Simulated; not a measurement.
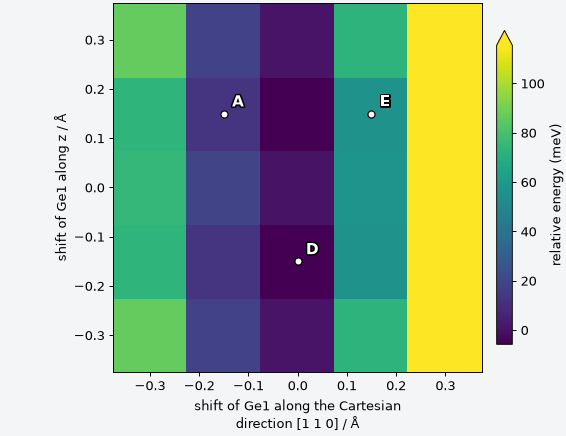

GeS (Cmcm, No. 63; 4 atoms in the cell). Atom Ge1 is moved over a plane while all other atoms and the cell stay fixed (its periodic images move with it) (x along [1 0 0], y along [0 1 0], z along [0 0 1] of the conventional cell). Coordinates scanned: (1) shift of Ge1 along the Cartesian direction [1 1 0]; (2) shift of Ge1 along z. Grid: 5 × 5 points; 15 points were computed and 10 follow by symmetry. Points are written as (first, second). Energies: meV per cell, counted from the undisplaced cell. The reference cell is the one listed in the database, not relaxed at this level. The cutoff is low, so the map carries basis-set noise. The calculation used DFT PBEsol, scalar-relativistic, plane waves, PAW. Settings: cutoff 350 eV, k-mesh 10×10×10, gaussian smearing 0.05 eV, no spin polarisation.

Drawn: one coloured cell a grid point, one colour for all values above the top of the scale, lettered points.

> Is E the lowest point of the computed grid?

No. E lies 61 meV above the lowest grid point, which is at (0.00 Å, −0.15 Å).

> Rank the lettered points by energy, lowest first.

D (−6 meV), A (13 meV), E (55 meV).
